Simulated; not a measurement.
**Single-point calculation, with input and output: TiO (part 1 of 2)**

System: TiO (slab, 24 atoms in the cell).
Method: DFT PBE, scalar-relativistic, plane waves, PAW, no spin polarisation.

The structure derives from a Materials Project entry. It belongs to a series of runs on one base structure; here: (0 0 1) slab cut from the bulk. Figures and captions count atoms from 1; the log counts them from 0 in places.

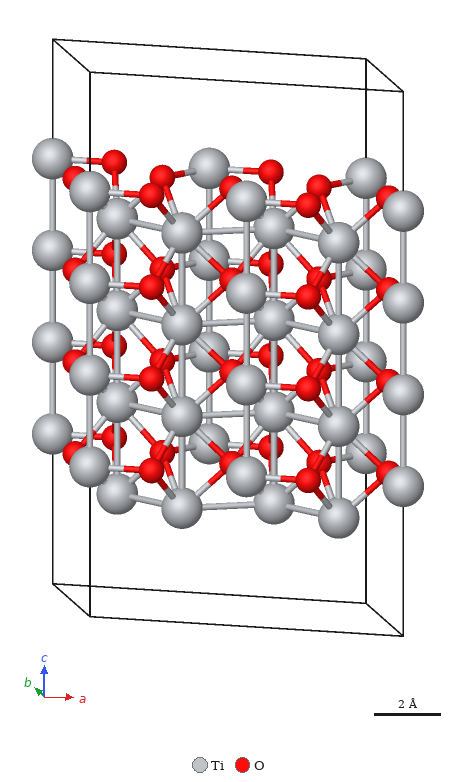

**Figure 1.** The structure as given in the input (ball-and-stick view of the 2 × 1 repeat of the cell, with the vacuum cut short, seen slightly off an axis). An atom can appear more than once, as a periodic image.

## Input
```yaml
crystal:
  lattice:
    - [5.0176385908, 0.0, 0.0]
    - [-2.5088192954, 4.3454024866, 0.0]
    - [0.0, 0.0, 25.0597157759]
  atoms:
    - { symbol: Ti, position: [0.6666666667, 0.3333333333, 0.2992851183] }
    - { symbol: Ti, position: [0.3333333333, 0.6666666667, 0.2992851183] }
    - { symbol: Ti, position: [0.0, 0.0, 0.3566322273] }
    - { symbol: O, position: [0.3934205613, 0.0, 0.3566322273] }
    - { symbol: O, position: [0.0, 0.3934205613, 0.3566322273] }
    - { symbol: O, position: [0.6065794387, 0.6065794387, 0.3566322273] }
    - { symbol: Ti, position: [0.6666666667, 0.3333333333, 0.4139793364] }
    - { symbol: Ti, position: [0.3333333333, 0.6666666667, 0.4139793364] }
    - { symbol: Ti, position: [0.0, 0.0, 0.4713264455] }
    - { symbol: O, position: [0.3934205613, 0.0, 0.4713264455] }
    - { symbol: O, position: [0.0, 0.3934205613, 0.4713264455] }
    - { symbol: O, position: [0.6065794387, 0.6065794387, 0.4713264455] }
    - { symbol: Ti, position: [0.6666666667, 0.3333333333, 0.5286735545] }
    - { symbol: Ti, position: [0.3333333333, 0.6666666667, 0.5286735545] }
    - { symbol: Ti, position: [0.0, 0.0, 0.5860206636] }
    - { symbol: O, position: [0.3934205613, 0.0, 0.5860206636] }
    - { symbol: O, position: [0.0, 0.3934205613, 0.5860206636] }
    - { symbol: O, position: [0.6065794387, 0.6065794387, 0.5860206636] }
    - { symbol: Ti, position: [0.6666666667, 0.3333333333, 0.6433677727] }
    - { symbol: Ti, position: [0.3333333333, 0.6666666667, 0.6433677727] }
    - { symbol: Ti, position: [0.0, 0.0, 0.7007148817] }
    - { symbol: O, position: [0.3934205613, 0.0, 0.7007148817] }
    - { symbol: O, position: [0.0, 0.3934205613, 0.7007148817] }
    - { symbol: O, position: [0.6065794387, 0.6065794387, 0.7007148817] }
basis:
  ecutwfc: 420
kpoints:
  mp_grid: { grid: [9, 9, 1] }
hamiltonian:
  xc: pbe
scf:
  occupations: { method: gaussian, width: 0.1 }
output:
  forces: true
  stress: true
  eigenvalues: true
efield:
  axis: 3
  dipole_correction: true
  ramp_width: 0.04
```

Run on 2 threads of Intel Xeon (Granite Rapids), 32 GiB of memory available, shared host.

Launch command:
```bash
dft run input.yaml --threads 2 --pin off --max-ram 5120MiB --backend cpu --events-out ev --progress --plain --runs-dir out
```

## What the program printed
```
Engine: dft, x86_64-unknown-linux-gnu
Pseudopotentials: kind: paw
Pseudopotential: Ti, paw, valence charge 12, recommended cutoff 420 eV (normal), Ti.paw
Pseudopotential: O, paw, valence charge 6, recommended cutoff 420 eV (normal), O.paw
Functional definition: PBE
  parameter kappa = 0.804
  parameter beta = 0.06672455060314922
  exchange = pbe_x(kappa = kappa, mu = beta*pi^2/3)
  correlation = pbe_c(beta = beta)
Crystal: 24 atoms, lattice volume = 546.394 Å³
Basis set: ecut = 420 eV, 10721 PW (Γ), exchange–correlation on 72×72×360 points (8 copies of the dense FFT grid, shifted against one another)
Bands: 132, of which v1, the nominal top of the filled ones, is band 108 counted from 1 (107 counted from 0)
Symmetry: 6 space group operations
Space group: P31m (ITA 157), of the structure as read, at distance tolerance 8.2e-5 Å
k-points: 12 of 81 (time reversal used)
Non-local potential: Ti, projectors of the file, l = 0: 3, l = 1: 2, l = 2: 3, l = 3: 1
Non-local potential: O, projectors of the file, l = 0: 2, l = 1: 2, l = 2: 1
PAW form: soft (Blöchl's): semilocal exchange-correlation on the pseudo side does not see the compensation charge
PAW one-centre angular grid: Ti, 590 points (default); XC on 64 Gauss nodes
PAW one-centre angular grid: O, 110 points (default); XC on 64 Gauss nodes
Initial density: superposition of atomic densities (neutral atoms: chi_scale 0, normalization atom), corrected by the library's trained network
Initial wavefunctions: pseudopotential atomic-orbital guess
Functional: x = pbe(κ = 0.804, μ = 0.2195149727645171), c = pbe(β = 0.06672455060314922)
SCF iter   1: F=—  HF=-36830.495832 eV  |F-HF|=—  |Δ(HF+E_count)|=         —  Δρ=1.16e-2  dr2=1.16e1  ethr=1.77e-3  p=-0.040 e·Å  D=-1.32e-2 V/Å  ΔV_dip=0.33 eV  dr2_dipole=7.08e0  V_vac-E_F(+/−)=4.14/3.82 eV  ⟨swp⟩=7.3  Hψ=6815  notcnv=0
efield: sawtooth ramp at fractional position 0.9800 (placed from the atoms, in the widest stretch of the axis that holds none; the zero of the levels goes with the place), width 0.0400; the density the first Hamiltonian is built on has a dipole p = -0.040 e·Å; the dipole correction subtracts the counter field D = -1.32e-2 V/Å, which shifts the + side's vacuum level by +0.33 eV against the − side's; the planar-averaged density in the ramp window peaks in size at 1.8e-4 e/Å³
preconditioner: auto → LDOS  [metal: Δε(μ)=0.021 eV  Ē_g=9.151 eV  σ=0.100 eV  W_gap=0.12  n_scr=108 (ndim 8)  ℏωp=17.4 eV  f_vac=0.480  D(μ)=11.36/eV (n_scr^D=80)  β→1.0]
SCF iter   2: F=—  HF=-36830.640339 eV  |F-HF|=—  |Δ(HF+E_count)|=   1.45e-1  Δρ=1.63e-2  dr2=1.31e1  ethr=1.77e-3  p=-0.071 e·Å  D=-2.34e-2 V/Å  ΔV_dip=0.59 eV  dr2_dipole=5.84e0  V_vac-E_F(+/−)=4.44/3.86 eV  ⟨swp⟩=2.5  Hψ=2063  notcnv=0  defer=189
SCF iter   3: F=—  HF=-36830.319122 eV  |F-HF|=—  |Δ(HF+E_count)|=   3.21e-1  Δρ=2.98e-3  dr2=1.75e-1  ethr=1.77e-3  p=-0.069 e·Å  D=-2.29e-2 V/Å  ΔV_dip=0.57 eV  dr2_dipole=5.73e-2  V_vac-E_F(+/−)=4.49/3.92 eV  ⟨swp⟩=2.9  Hψ=2665  notcnv=0  defer=183
SCF iter   4: F=—  HF=-36830.318772 eV  |F-HF|=—  |Δ(HF+E_count)|=   3.50e-4  Δρ=1.72e-3  dr2=3.02e-2  ethr=8.08e-5  p=-0.064 e·Å  D=-2.11e-2 V/Å  ΔV_dip=0.53 eV  dr2_dipole=1.05e-3  V_vac-E_F(+/−)=4.48/3.95 eV  ⟨swp⟩=2.1  Hψ=2245  notcnv=0  defer=176
SCF iter   5: F=—  HF=-36830.318102 eV  |F-HF|=—  |Δ(HF+E_count)|=   6.70e-4  Δρ=6.08e-4  dr2=3.97e-3  ethr=1.40e-5  p=-0.062 e·Å  D=-2.05e-2 V/Å  ΔV_dip=0.51 eV  dr2_dipole=1.11e-3  V_vac-E_F(+/−)=4.49/3.98 eV  ⟨swp⟩=2.2  Hψ=1992  notcnv=0  defer=176
SCF iter   6: F=—  HF=-36830.318799 eV  |F-HF|=—  |Δ(HF+E_count)|=   6.97e-4  Δρ=3.06e-4  dr2=8.61e-4  ethr=1.84e-6  p=-0.060 e·Å  D=-1.97e-2 V/Å  ΔV_dip=0.49 eV  dr2_dipole=2.19e-4  V_vac-E_F(+/−)=4.49/4.00 eV  ⟨swp⟩=2.4  Hψ=2065  notcnv=0  defer=176
SCF iter   7: F=—  HF=-36830.319125 eV  |F-HF|=—  |Δ(HF+E_count)|=   3.26e-4  Δρ=1.79e-4  dr2=2.44e-4  ethr=3.99e-7  p=-0.058 e·Å  D=-1.93e-2 V/Å  ΔV_dip=0.48 eV  dr2_dipole=1.68e-5  V_vac-E_F(+/−)=4.49/4.01 eV  ⟨swp⟩=2.2  Hψ=2034  notcnv=0  defer=176
SCF iter   8: F=—  HF=-36830.319271 eV  |F-HF|=—  |Δ(HF+E_count)|=   1.46e-4  Δρ=8.56e-5  dr2=6.18e-5  ethr=1.13e-7  p=-0.057 e·Å  D=-1.90e-2 V/Å  ΔV_dip=0.47 eV  dr2_dipole=7.57e-6  V_vac-E_F(+/−)=4.49/4.01 eV  ⟨swp⟩=2.8  Hψ=2010  notcnv=0  defer=176
SCF iter   9: F=—  HF=-36830.319071 eV  |F-HF|=—  |Δ(HF+E_count)|=   2.00e-4  Δρ=6.12e-5  dr2=4.25e-5  ethr=2.86e-8  p=-0.057 e·Å  D=-1.88e-2 V/Å  ΔV_dip=0.47 eV  dr2_dipole=3.76e-6  V_vac-E_F(+/−)=4.49/4.02 eV  ⟨swp⟩=2.2  Hψ=1967  notcnv=0  defer=176
SCF iter  10: F=—  HF=-36830.319082 eV  |F-HF|=—  |Δ(HF+E_count)|=   1.11e-5  Δρ=2.24e-5  dr2=2.74e-6  ethr=1.97e-8  p=-0.056 e·Å  D=-1.86e-2 V/Å  ΔV_dip=0.47 eV  dr2_dipole=2.29e-7  V_vac-E_F(+/−)=4.49/4.02 eV  ⟨swp⟩=2.0  Hψ=1619  notcnv=0  defer=176
SCF iter  11: F=—  HF=-36830.319086 eV  |F-HF|=—  |Δ(HF+E_count)|=   3.72e-6  Δρ=1.35e-5  dr2=8.13e-7  ethr=1.27e-9  p=-0.056 e·Å  D=-1.86e-2 V/Å  ΔV_dip=0.47 eV  dr2_dipole=8.55e-11  V_vac-E_F(+/−)=4.49/4.02 eV  ⟨swp⟩=2.8  Hψ=2104  notcnv=0  defer=176
SCF iter  12: F=—  HF=-36830.319087 eV  |F-HF|=—  |Δ(HF+E_count)|=   1.39e-6  Δρ=9.95e-6  dr2=5.40e-7  ethr=3.76e-10  p=-0.056 e·Å  D=-1.86e-2 V/Å  ΔV_dip=0.47 eV  dr2_dipole=2.11e-9  V_vac-E_F(+/−)=4.49/4.02 eV  ⟨swp⟩=2.3  Hψ=2136  notcnv=0  defer=176
SCF iter  13: F=-36830.319089 eV  HF=-36830.319088 eV  |F-HF|=5.78e-7  |Δ(HF+E_count)|=   8.22e-7  Δρ=4.03e-6  dr2=5.29e-8  ethr=4.63e-11  p=-0.056 e·Å  D=-1.85e-2 V/Å  ΔV_dip=0.46 eV  dr2_dipole=3.37e-9  V_vac-E_F(+/−)=4.49/4.02 eV  ⟨swp⟩=18.2  Hψ=8547  notcnv=0
SCF 1 converged in 13 iterations: F = -36830.319089 eV  dr2 = 5.29e-8
  greatest PAW one-centre occupation: 0.999 electrons in one spin orbital (limit 2), on the Ti atom at site 19 (counted from 0), in its partial waves of l = 0
```

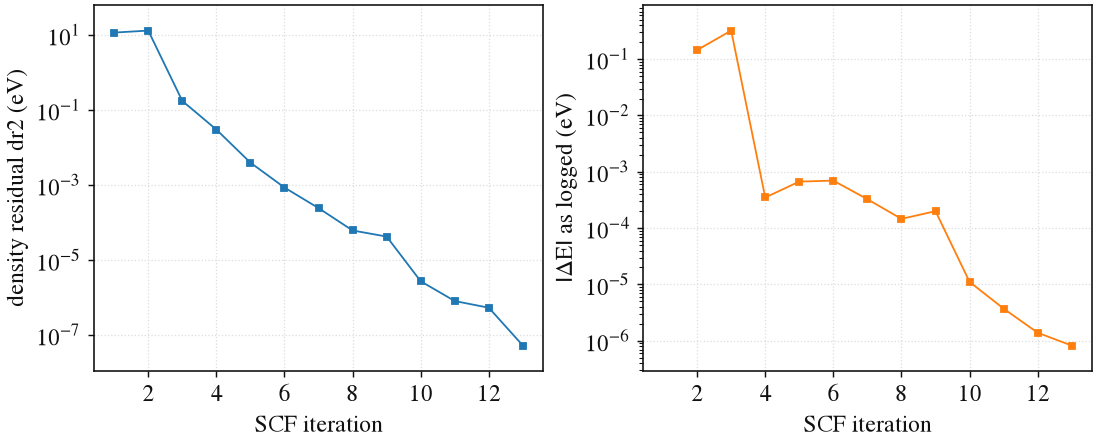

**Figure 2.** Convergence of the self-consistent field: density residual dr2 and size of the energy change against the SCF iteration. The residual falls almost steadily, with no more than small rises.

```
SCF converged after 13 iterations
Free energy (F): -36830.319089 eV
Harris-Foulkes:  -36830.319088 eV  (|F-HF|=5.78e-7)
Internal energy: -36830.258970 eV  (E = F + TS)
E sigma→0 (E₀):  -36830.289029 eV
Entropy (-TS):   -0.060118 eV (-2.505 meV/atom)
Fermi energy:    4.683557 eV
Dipole field:    D = -0.018597 V/Å  (p = -0.056153 e·Å, saw-weighted, corrected)
Work function:   Φ+ = 4.4900 eV   Φ− = 4.0240 eV
Levels:          The Fermi level and band energies are counted from a zero that moves with the ramp; work functions are not
--- Per-component energies (eV) ---
  E_band       = -3738.930297
  E_kinetic    = 5380.328253
  E_local      = -250325.873487  (includes V_loc(G=0)·N_el)
  E_nonlocal   = 664.811510
  E_hartree    = 122806.907135
  E_xc         = -2060.093876
  E_vxc        = -2600.985882  (∫ρ·V_xc dr)
  E_paw        = -14463.996447  (= ΣΔE_a)
  E_vpaw       = -2471.372194  (= ΣTr[D̂ρ^β])
  E_aug_tail   = 0.030462  (compensation charges beyond the density's cutoff)
  E_efield     = 0.000522  (sawtooth field / dipole correction)
  E_vefield    = 0.321746  (∫n·V_field dr)
  E_ewald      = 101167.626958
  E_smearing   = -0.060118  (= −TS)
  E_closure    = 0.000000  (closes the sum)
  Σ components = -36830.319089   (vs F -36830.319089, Δ=0.00e0)
--- Forces (eV/Å), atoms counted from 1 ---
  atom   1  Ti    -0.00000000    -0.00000000     0.22052982
  atom   2  Ti    -0.00000000     0.00000000     0.22052982
  atom   3  Ti     0.00000000     0.00000000    -0.29819832
  atom   4  O     -0.03580113     0.00000000     0.14769331
  atom   5  O      0.01790057    -0.03100469     0.14769331
  atom   6  O      0.01790057     0.03100469     0.14769331
  atom   7  Ti     0.00000000     0.00000000    -0.38191946
  atom   8  Ti     0.00000000    -0.00000000    -0.38191946
  atom   9  Ti     0.00000000     0.00000000    -0.16321046
  atom  10  O     -0.08470510     0.00000000     0.03213860
  atom  11  O      0.04235255    -0.07335677     0.03213860
  atom  12  O      0.04235255     0.07335677     0.03213860
  atom  13  Ti     0.00000000     0.00000000     0.29906507
  atom  14  Ti     0.00000000    -0.00000000     0.29906507
  atom  15  Ti     0.00000000    -0.00000000     0.07168821
  atom  16  O     -0.09948987     0.00000000    -0.17043321
  atom  17  O      0.04974494    -0.08616076    -0.17043321
  atom  18  O      0.04974494     0.08616076    -0.17043321
  atom  19  Ti     0.00000000     0.00000000     3.33863325
  atom  20  Ti     0.00000000    -0.00000000     3.33863325
  atom  21  Ti     0.00000000     0.00000000    -0.69471948
  atom  22  O     -1.72792687     0.00000000    -1.96542664
  atom  23  O      0.86396343    -1.49642856    -1.96542664
  atom  24  O      0.86396343     1.49642856    -1.96542664
  max |Σ_I F_I| component: 9.35e-5 eV/Å
--- Stress (GPa, compression-positive) ---
       -2.488522       0.000000      -0.000000
        0.000000      -2.488522       0.000000
       -0.000000       0.000000      -3.145036
  P = ⅓ Tr σ = -2.7074 GPa (-27.074 kbar)
--- Band table (eV; the first three rows and the last of 12) ---
```

Timing: the PBE single point behind this (24 atoms in its input) took 30 s (wall time) on 2 threads of Intel Xeon 6975P-C (Granite Rapids). The machine was shared, and the program was a development build.
